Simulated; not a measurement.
## NaCoO2: geometry relaxation (part 1 of 2)

NaCoO2 (R-3m, 4 atoms in the cell), computed with DFT, PBE, plane waves, PAW, Ueff = 3.3 eV on Co d, spin-polarised.

The structure derives from a Materials Project entry.

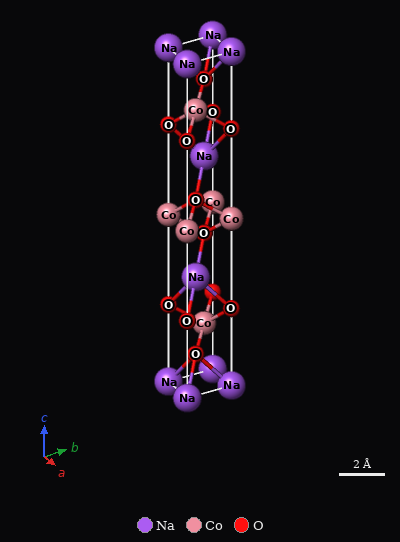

The input geometry (ball-and-stick view of the cell 3 times as large as that of the calculation, set on its symmetry axes, seen slightly off an axis). Near neighbours in the crystal (not all of them lie inside the picture): Na has 6 O at 2.30 Å; Co has 6 O at 1.93 Å; O has 3 Co at 1.93 Å and 3 Na at 2.30 Å.

**Input file**
```yaml
crystal:
  lattice:
    - [1.4406845822, 0.8317796313, 5.146655142]
    - [-1.4406845822, 0.8317796313, 5.146655142]
    - [0.0, -1.6635592627, 5.146655142]
  atoms:
    - { symbol: Na, position: [0.0, 0.0, 0.0] }
    - { symbol: Co, position: [0.5, 0.5, 0.5], spin: 0.05 }
    - { symbol: O, position: [0.23059294, 0.23059294, 0.23059294] }
    - { symbol: O, position: [0.76940706, 0.76940706, 0.76940706] }
basis:
  ecutwfc: 300
  ecutrho_ratio: 4
kpoints:
  mp_grid: { grid: [8, 8, 8] }
hamiltonian:
  xc: pbe
  hubbard: { sites: [{ species: Co, l: d, u_eff: 3.3 }] }
scf:
  occupations: { method: gaussian, width: 0.05 }
  lower_state_search: "off"
output:
  forces: true
  stress: true
  eigenvalues: true
  populations: true
magnetization:
  spin_polarized: true
relax:
  f_tol: 0.04
  max_steps: 40
  cell: { stress_tol: 0.4, fix: [volume] }
checkpoint:
  read: start.run
  write: ck
  compress: false
  write_wavefunctions: false
  write_every: 100000
```

Machine: 2 threads of Intel Xeon @ 2.50GHz (Skylake/Cascade Lake), 64 GiB of memory available, shared host.

Run as:
```bash
dft run input.yaml --threads 2 --pin off --max-ram 5120MiB --backend cpu --events-out ev --progress --plain --runs-dir out
```

**The program's output**
```
Warning: basis.ecutwfc = 300 eV is below the records' recommended 420 eV, and the density's cutoff is lower with it unless basis.ecutrho_ratio is high enough to keep the records' density cutoff: compare with a run at a higher cutoff
Warning: basis.ecutrho_ratio = 4 (ecutrho = 1200 eV) is below the records' recommended 1680 eV
Warning: checkpoint.read: spin seed differs: saved 458664eb344e…, current 687917f0ea2a…; the loaded state replaces the seed-built initial guess (but the starting_ns of a DFT+U solve that opens without the state's occupation matrices), so the run may converge into the producing seed's basin, or, where the symmetry group that follows from this deck's starting moments and starting_ns does not hold the saved magnetisation, lose that magnetisation at its first build. Where atoms have moved since the state was saved, this difference can also decide whether moments are moved with them. A self-consistent run of this deck without the state starts from its starting moments and, under a DFT+U term, its starting_ns
basis.fft_grid_basis auto: the FFT boxes are laid along the combinations [[1, 0, -1], [0, 1, -1], [0, 0, 1]] of the cell's own vectors, 2.881, 2.881 and 5.409 Å long. The dense box has 18×18×32 points. Along the cell's own vectors, as sized, it would have 32×32×32, 3.16 times as many. Of the 12 symmetry operations that the crystal satisfies within crystal.symmetry.tolerance (time reversal apart; of a slab, those that keep its plane) the dense box along the cell's own vectors carries 12, and the one as laid loses 8 of those. basis.fft_grid_basis: typed keeps the cell's own vectors: state it where this run's energies or levels are differenced outside the engine with another run's, or held beside a run that keeps those vectors.
Na: projections on atomic orbitals take those of the free atom [He] 2s2 2p6 3s1, of charge +0.00 (hamiltonian.pseudopotentials.projection_atoms); the dataset's partial waves leave at most 1.8e-8 of an orbital's norm unspanned inside its sphere
Co: projections on atomic orbitals take those of the free atom [Ne] 3s2 3p6 3d7 4s2, of charge +0.00 (hamiltonian.pseudopotentials.projection_atoms); the dataset's partial waves leave at most 1.4e-6 of an orbital's norm unspanned inside its sphere
O: projections on atomic orbitals take those of the free atom [He] 2s2 2p4, of charge +0.00 (hamiltonian.pseudopotentials.projection_atoms); the dataset's partial waves leave at most 1.9e-8 of an orbital's norm unspanned inside its sphere
Engine: dft, x86_64-unknown-linux-gnu
Pseudopotentials: kind: paw
Pseudopotential: Na, paw, valence charge 9, recommended cutoff 420 eV (normal), Na.paw
Pseudopotential: Co, paw, valence charge 17, recommended cutoff 420 eV (normal), Co.paw
Pseudopotential: O, paw, valence charge 6, recommended cutoff 420 eV (normal), O.paw
Functional definition: PBE
  parameter kappa = 0.804
  parameter beta = 0.06672455060314922
  exchange = pbe_x(kappa = kappa, mu = beta*pi^2/3)
  correlation = pbe_c(beta = beta)
Crystal: 4 atoms, lattice volume = 37.004 Å³
Basis set: ecut = 300 eV, 429 PW (Γ), FFT grids on a1−a3, a2−a3, a3, exchange–correlation on 36×36×64 points (8 copies of the dense FFT grid, shifted against one another)
Bands: 24, of which v1, the nominal top of the filled ones, is band 19 counted from 1 (18 counted from 0)
Symmetry: 12 space group operations
Space group: R-3m (ITA 166), of the structure as read, at distance tolerance 3.3e-5 Å
Magnetic group: BNS 166.97 (UNI 1327), of the structure as read, at distance tolerance 3.3e-5 Å
k-points: 65 of 512
Non-local potential: Na, projectors of the file, l = 0: 3, l = 1: 2, l = 2: 1
Non-local potential: Co, projectors of the file, l = 0: 3, l = 1: 2, l = 2: 3, l = 3: 1
Non-local potential: O, projectors of the file, l = 0: 2, l = 1: 2, l = 2: 1
PAW form: soft (Blöchl's): semilocal exchange-correlation on the pseudo side does not see the compensation charge
PAW one-centre angular grid: Na, 110 points (default); XC on 64 Gauss nodes
PAW one-centre angular grid: Co, 590 points (default); XC on 64 Gauss nodes
PAW one-centre angular grid: O, 110 points (default); XC on 64 Gauss nodes
Initial density: read from a saved state, or passed on in memory by an earlier SCF of this step, an earlier step, the calling program or the single point that the run made first
Starting moments: Σ|m| = 0.05 μB on 1 of 4 sites; this step starts from the density that it was given
Initial wavefunctions: pseudopotential atomic-orbital guess
Functional: x = pbe(κ = 0.804, μ = 0.2195149727645171), c = pbe(β = 0.06672455060314922)
iter 1 solved again at ethr=1.33e-8 eV; its pass at ethr=3.10e-3 eV (dr2=5.05e-6 eV) is discarded
SCF iter   1: F=—  HF=-7744.446583 eV  |F-HF|=—  |Δ(HF+E_count)|=         —  Δρ=3.17e-6 (↑3.17e-6 ↓3.13e-6)  dr2=6.19e-9  dr2_m=5.99e-12  M=0.000 μB ∫|m|=0.000 μB  β_m=0.30  ethr=1.33e-8  ⟨swp⟩=3.2  Hψ=20552  notcnv=0
preconditioner: auto → none  [insulator: Δε(μ)=2.257 eV  Ē_g=16.428 eV  σ=0.050 eV  W_gap=1.00  n_scr=16 (ndim 8)  ℏωp=32.3 eV  f_vac=0.059  D(μ)=0.00/eV (n_scr^D=0)  ε∞_Penn≈4.9]
SCF iter   2: F=-7744.446583 eV  HF=-7744.446583 eV  |F-HF|=1.82e-9  |Δ(HF+E_count)|=   3.21e-9  Δρ=2.08e-6 (↑2.08e-6 ↓2.05e-6)  dr2=1.90e-9  dr2_m=5.22e-12  M=0.000 μB ∫|m|=0.000 μB  ethr=1.63e-11  ⟨swp⟩=5.6  Hψ=10674  notcnv=0
WARN: the starting moments were not kept: the SCF closed with an absolute magnetisation of 7.6e-6 μB, where they sum to 0.05 μB in size (1 site). That is at most 0.1 of that sum. Measured as dr2_m measures the in/out step, that magnetisation stands 5.8e-11 eV from none, at or under the dr2_threshold of 1.0e-7 eV: it is no larger than a step whose dr2_m would equal this threshold. The system may hold no moment; this SCF shows only that its start led to no more than that. This SCF took its magnetisation from a saved state (the deck's checkpoint.read, a session's seed or a resume), or from the single point or search that the run made first, and not from the starting moments. Where the run's atoms have moved since that state, how it is taken is a key of its own (checkpoint.density_extrapolation: follow_atoms, where typed, takes the whole of its magnetisation to them with its atoms, but for some exceptions; the density_extrapolation keyword of a session's seed is the same key). To be rid of a resumed run's state, run its deck in a fresh run directory. To be rid of the state of a single point that the run made first, give starting moments in the input or, where a deck that gives them still makes one, type scf.lower_state_search: off. To try another start, run it without that state.
SCF 1 converged in 2 iterations: F = -7744.446583 eV  dr2 = 1.90e-9
  greatest PAW one-centre occupation: 1.003 electrons in one spin orbital (limit 2), on the Na atom at site 0 (counted from 0), in its partial waves of l = 1
relax step   1: F+E_penalty+E_count = -7744.44658266 eV  Δ(F+E_penalty+E_count) = +0.000e0 eV  max|allowed force component| = 7.891e-2 eV/Å  Δτ_max = 0.0000 Å  P = +5.171 GPa  Ω = 37.004 Å³  fix = [volume]  reactions: volume +5.171 GPa  (2 SCF iters, dr2 threshold 1.00e-7 eV, accepted)
Initial density: handed on by an earlier stage of this run
Initial wavefunctions: those handed on with the density
iter 1 solved again at ethr=1.43e-7 eV; its pass at ethr=3.10e-3 eV (dr2=5.45e-5 eV) is discarded
SCF iter   1: F=—  HF=-7744.446786 eV  |F-HF|=—  |Δ(HF+E_count)|=         —  Δρ=4.14e-4 (↑4.06e-4 ↓4.14e-4)  dr2=6.62e-5  dr2_m=2.71e-8  M=0.000 μB ∫|m|=0.000 μB  β_m=0.30  ethr=1.43e-7  ⟨swp⟩=2.1  Hψ=14814  notcnv=0
preconditioner: auto → none  [insulator: Δε(μ)=2.257 eV  Ē_g=16.427 eV  σ=0.050 eV  W_gap=1.00  n_scr=16 (ndim 8)  ℏωp=32.3 eV  f_vac=0.059  D(μ)=0.00/eV (n_scr^D=0)  ε∞_Penn≈4.9]
SCF iter   2: F=—  HF=-7744.446812 eV  |F-HF|=—  |Δ(HF+E_count)|=   2.60e-5  Δρ=3.22e-4 (↑3.17e-4 ↓3.22e-4)  dr2=5.62e-5  dr2_m=1.35e-8  M=0.000 μB ∫|m|=0.000 μB  β_m=0.37  ethr=1.43e-7  ⟨swp⟩=2.1  Hψ=4132  notcnv=0
SCF iter   3: F=—  HF=-7744.446831 eV  |F-HF|=—  |Δ(HF+E_count)|=   1.85e-5  Δρ=2.94e-4 (↑2.91e-4 ↓2.94e-4)  dr2=6.56e-5  dr2_m=5.94e-9  M=0.000 μB ∫|m|=0.000 μB  β_m=0.19  ethr=1.43e-7  ⟨swp⟩=2.0  Hψ=4192  notcnv=0
SCF iter   4: F=—  HF=-7744.446834 eV  |F-HF|=—  |Δ(HF+E_count)|=   2.98e-6  Δρ=9.09e-5 (↑8.88e-5 ↓9.09e-5)  dr2=2.15e-6  dr2_m=1.32e-9  M=0.000 μB ∫|m|=0.000 μB  β_m=0.40  ethr=1.43e-7  ⟨swp⟩=2.0  Hψ=3500  notcnv=0
SCF iter   5: F=-7744.446837 eV  HF=-7744.446837 eV  |F-HF|=9.02e-8  |Δ(HF+E_count)|=   3.65e-6  Δρ=1.56e-5 (↑1.56e-5 ↓1.55e-5)  dr2=1.56e-7  dr2_m=1.95e-11  M=0.000 μB ∫|m|=0.000 μB  ethr=1.05e-9  ⟨swp⟩=2.0  Hψ=11695  notcnv=0
the starting moments were not kept: the SCF closed with an absolute magnetisation of 2.5e-6 μB, where they sum to 0.05 μB in size (1 site). That is at most 0.1 of that sum. Measured as dr2_m measures the in/out step, that magnetisation stands 4.6e-12 eV from none, at or under the dr2_threshold of 4.0e-7 eV: it is no larger than a step whose dr2_m would equal this threshold.
SCF 2 converged in 5 iterations: F = -7744.446837 eV  dr2 = 1.56e-7
relax step   2: F+E_penalty+E_count = -7744.44683728 eV  Δ(F+E_penalty+E_count) = -2.546e-4 eV  max|allowed force component| = 2.903e-2 eV/Å  Δτ_max = 0.0023 Å  P = +5.258 GPa  Ω = 37.004 Å³  fix = [volume]  reactions: volume +5.258 GPa  (5 SCF iters, dr2 threshold 4.00e-7 eV, accepted)
iter 1 solved again at ethr=3.17e-8 eV; its pass at ethr=3.10e-3 eV (dr2=1.21e-5 eV) is discarded
SCF iter   1: F=—  HF=-7744.447086 eV  |F-HF|=—  |Δ(HF+E_count)|=         —  Δρ=1.72e-4 (↑1.72e-4 ↓1.72e-4)  dr2=1.32e-5  dr2_m=6.72e-9  M=0.000 μB ∫|m|=0.000 μB  β_m=0.30  ethr=3.17e-8  ⟨swp⟩=2.1  Hψ=14700  notcnv=0
preconditioner: auto → none  [insulator: Δε(μ)=2.255 eV  Ē_g=16.430 eV  σ=0.050 eV  W_gap=1.00  n_scr=16 (ndim 8)  ℏωp=32.3 eV  f_vac=0.060  D(μ)=0.00/eV (n_scr^D=0)  ε∞_Penn≈4.9]
SCF iter   2: F=—  HF=-7744.447089 eV  |F-HF|=—  |Δ(HF+E_count)|=   3.13e-6  Δρ=1.31e-4 (↑1.31e-4 ↓1.31e-4)  dr2=8.81e-6  dr2_m=3.34e-9  M=0.000 μB ∫|m|=0.000 μB  β_m=0.30  ethr=3.17e-8  ⟨swp⟩=2.0  Hψ=4220  notcnv=0
SCF iter   3: F=—  HF=-7744.447091 eV  |F-HF|=—  |Δ(HF+E_count)|=   1.46e-6  Δρ=9.31e-5 (↑9.28e-5 ↓9.31e-5)  dr2=4.51e-6  dr2_m=1.93e-9  M=0.000 μB ∫|m|=0.000 μB  β_m=0.30  ethr=2.32e-8  ⟨swp⟩=2.1  Hψ=3930  notcnv=0
iter 4 did not close the SCF: its close was put off for a magnetic moment that had not settled (scf_convergence_deferred on its scf_iter line)
SCF iter   4: F=-7744.447093 eV  HF=-7744.447093 eV  |F-HF|=2.92e-7  |Δ(HF+E_count)|=   1.90e-6  Δρ=2.87e-5 (↑2.83e-5 ↓2.87e-5)  dr2=2.48e-7  dr2_m=2.42e-10  M=0.000 μB ∫|m|=0.000 μB  β_m=0.41  ethr=1.05e-9  ⟨swp⟩=2.9  Hψ=10790  notcnv=0
SCF iter   5: F=-7744.447093 eV  HF=-7744.447093 eV  |F-HF|=1.85e-9  |Δ(HF+E_count)|=   3.67e-7  Δρ=5.84e-6 (↑5.84e-6 ↓5.78e-6)  dr2=1.19e-8  dr2_m=1.11e-12  M=0.000 μB ∫|m|=0.000 μB  ethr=6.53e-10  ⟨swp⟩=2.0  Hψ=9419  notcnv=0
the starting moments were not kept: the SCF closed with an absolute magnetisation of 1.9e-6 μB, where they sum to 0.05 μB in size (1 site). That is at most 0.1 of that sum. Measured as dr2_m measures the in/out step, that magnetisation stands 3.7e-12 eV from none, at or under the dr2_threshold of 4.0e-7 eV: it is no larger than a step whose dr2_m would equal this threshold.
SCF 3 converged in 5 iterations: F = -7744.447093 eV  dr2 = 1.19e-8
relax step   3: F+E_penalty+E_count = -7744.44709289 eV  Δ(F+E_penalty+E_count) = -2.556e-4 eV  max|allowed force component| = 1.393e-2 eV/Å  Δτ_max = 0.0009 Å  P = +5.379 GPa  Ω = 37.004 Å³  energy of the carried Pulay correction = +7.191e-15 eV  fix = [volume]  reactions: volume +5.379 GPa  (5 SCF iters, dr2 threshold 4.00e-7 eV, accepted)
Initial wavefunctions: pseudopotential atomic-orbital guess (no wavefunctions were taken with the density)
iter 1 solved again at ethr=2.09e-7 eV; its pass at ethr=3.10e-3 eV (dr2=7.93e-5 eV) is discarded
SCF iter   1: F=—  HF=-7744.429231 eV  |F-HF|=—  |Δ(HF+E_count)|=         —  Δρ=1.12e-3 (↑1.12e-3 ↓1.12e-3)  dr2=6.72e-5  dr2_m=1.12e-12  M=0.000 μB ∫|m|=0.000 μB  β_m=0.30  ethr=2.09e-7  ⟨swp⟩=3.0  Hψ=19926  notcnv=0
preconditioner: auto → none  [insulator: Δε(μ)=2.247 eV  Ē_g=16.439 eV  σ=0.050 eV  W_gap=1.00  n_scr=16 (ndim 8)  ℏωp=32.3 eV  f_vac=0.060  D(μ)=0.00/eV (n_scr^D=0)  ε∞_Penn≈4.9]
SCF iter   2: F=—  HF=-7744.437799 eV  |F-HF|=—  |Δ(HF+E_count)|=   8.57e-3  Δρ=7.81e-4 (↑7.81e-4 ↓7.81e-4)  dr2=2.77e-5  dr2_m=4.84e-13  M=0.000 μB ∫|m|=0.000 μB  β_m=0.46  ethr=1.77e-7  ⟨swp⟩=2.0  Hψ=4456  notcnv=0
SCF iter   3: F=—  HF=-7744.444207 eV  |F-HF|=—  |Δ(HF+E_count)|=   6.41e-3  Δρ=3.56e-4 (↑3.56e-4 ↓3.56e-4)  dr2=1.17e-5  dr2_m=8.63e-14  M=0.000 μB ∫|m|=0.000 μB  β_m=0.54  ethr=7.28e-8  ⟨swp⟩=2.0  Hψ=4880  notcnv=0
SCF iter   4: F=—  HF=-7744.445620 eV  |F-HF|=—  |Δ(HF+E_count)|=   1.41e-3  Δρ=2.26e-4 (↑2.26e-4 ↓2.26e-4)  dr2=4.99e-5  dr2_m=9.99e-14  M=0.000 μB ∫|m|=0.000 μB  β_m=0.37  ethr=3.08e-8  ⟨swp⟩=2.2  Hψ=4792  notcnv=0  recentre
SCF iter   5: F=—  HF=-7744.445704 eV  |F-HF|=—  |Δ(HF+E_count)|=   8.38e-5  Δρ=2.25e-5 (↑2.25e-5 ↓2.25e-5)  dr2=4.65e-7  dr2_m=1.31e-13  M=0.000 μB ∫|m|=0.000 μB  β_m=0.48  ethr=3.08e-8  ⟨swp⟩=2.0  Hψ=4172  notcnv=0
SCF iter   6: F=—  HF=-7744.445697 eV  |F-HF|=—  |Δ(HF+E_count)|=   6.77e-6  Δρ=4.80e-6 (↑4.79e-6 ↓4.80e-6)  dr2=4.28e-8  dr2_m=8.57e-14  M=0.000 μB ∫|m|=0.000 μB  β_m=0.63  ethr=1.22e-9  ⟨swp⟩=2.0  Hψ=4478  notcnv=0
SCF iter   7: F=—  HF=-7744.445697 eV  |F-HF|=—  |Δ(HF+E_count)|=   2.14e-8  Δρ=1.93e-6 (↑1.92e-6 ↓1.93e-6)  dr2=7.97e-9  dr2_m=6.27e-14  M=0.000 μB ∫|m|=0.000 μB  β_m=0.71  ethr=1.13e-10  ⟨swp⟩=2.0  Hψ=4078  notcnv=0
SCF iter   8: F=-7744.445697 eV  HF=-7744.445697 eV  |F-HF|=6.52e-10  |Δ(HF+E_count)|=   2.49e-9  Δρ=8.10e-7 (↑8.07e-7 ↓8.10e-7)  dr2=1.52e-9  dr2_m=4.06e-14  M=0.000 μB ∫|m|=0.000 μB  ethr=6.74e-12  ⟨swp⟩=3.6  Hψ=8536  notcnv=0
the starting moments were not kept: the SCF closed with an absolute magnetisation of 7.0e-7 μB, where they sum to 0.05 μB in size (1 site). That is at most 0.1 of that sum. Measured as dr2_m measures the in/out step, that magnetisation stands 5.5e-13 eV from none, at or under the dr2_threshold of 2.6e-9 eV: it is no larger than a step whose dr2_m would equal this threshold.
SCF 4 converged in 8 iterations: F = -7744.445697 eV  dr2 = 1.52e-9
relax step   4: F+E_penalty+E_count = -7744.44569712 eV  Δ(F+E_penalty+E_count) = +1.396e-3 eV  max|allowed force component| = 9.310e-3 eV/Å  Δτ_max = 0.0000 Å  P = +5.349 GPa  Ω = 37.004 Å³  fix = [volume]  reactions: volume +5.349 GPa  stress off target by 7.27e-1 GPa on what of the cell is left free  SCF on the basis re-selected at this cell (its energy is not comparable with the rows above)  (8 SCF iters)
basis re-selected at this cell: Δ(F+E_penalty+E_count) = +1.396e-3 eV, ΔP = -0.030 GPa vs the last step (what re-selecting the basis moved, of the pressure what is left beyond the Pulay correction that the steps carried, after the strain that the cell walked since its last selection, with what the two solves' SCF thresholds leave and, on support functions, any second-order correction that the steps lacked; it is no measure of the basis error at this ecutwfc). This SCF's stress stands 7.27e-1 GPa from its target on what of the cell is left free (relax.cell.stress_tol is 4.00e-1 GPa) and its largest allowed force component is 9.31e-3 eV/Å (relax.f_tol is 4.00e-2 eV/Å): not within both, so this SCF does not close the relaxation
iter 1 solved again at ethr=1.98e-8 eV; its pass at ethr=3.10e-3 eV (dr2=7.53e-6 eV) is discarded
SCF iter   1: F=—  HF=-7744.445236 eV  |F-HF|=—  |Δ(HF+E_count)|=         —  Δρ=1.52e-4 (↑1.51e-4 ↓1.52e-4)  dr2=8.59e-6  dr2_m=5.81e-9  M=0.000 μB ∫|m|=0.000 μB  β_m=0.30  ethr=1.98e-8  ⟨swp⟩=2.1  Hψ=14710  notcnv=0
preconditioner: auto → none  [insulator: Δε(μ)=2.247 eV  Ē_g=16.433 eV  σ=0.050 eV  W_gap=1.00  n_scr=16 (ndim 8)  ℏωp=32.3 eV  f_vac=0.060  D(μ)=0.00/eV (n_scr^D=0)  ε∞_Penn≈4.9]
SCF iter   2: F=—  HF=-7744.445239 eV  |F-HF|=—  |Δ(HF+E_count)|=   3.08e-6  Δρ=1.10e-4 (↑1.09e-4 ↓1.10e-4)  dr2=4.64e-6  dr2_m=2.91e-9  M=0.000 μB ∫|m|=0.000 μB  β_m=0.37  ethr=1.98e-8  ⟨swp⟩=2.0  Hψ=4206  notcnv=0
SCF iter   3: F=—  HF=-7744.445242 eV  |F-HF|=—  |Δ(HF+E_count)|=   2.74e-6  Δρ=9.21e-5 (↑9.17e-5 ↓9.21e-5)  dr2=6.33e-6  dr2_m=1.23e-9  M=0.000 μB ∫|m|=0.000 μB  β_m=0.34  ethr=1.22e-8  ⟨swp⟩=2.3  Hψ=4648  notcnv=0
SCF iter   4: F=-7744.445243 eV  HF=-7744.445242 eV  |F-HF|=1.32e-7  |Δ(HF+E_count)|=   9.64e-7  Δρ=2.19e-5 (↑2.14e-5 ↓2.19e-5)  dr2=1.78e-7  dr2_m=1.19e-10  M=0.000 μB ∫|m|=0.000 μB  ethr=1.05e-9  ⟨swp⟩=2.8  Hψ=10990  notcnv=0
the starting moments were not kept: the SCF closed with an absolute magnetisation of 4.4e-6 μB, where they sum to 0.05 μB in size (1 site). That is at most 0.1 of that sum. Measured as dr2_m measures the in/out step, that magnetisation stands 1.6e-11 eV from none, at or under the dr2_threshold of 4.0e-7 eV: it is no larger than a step whose dr2_m would equal this threshold.
SCF 5 converged in 4 iterations: F = -7744.445243 eV  dr2 = 1.78e-7
```
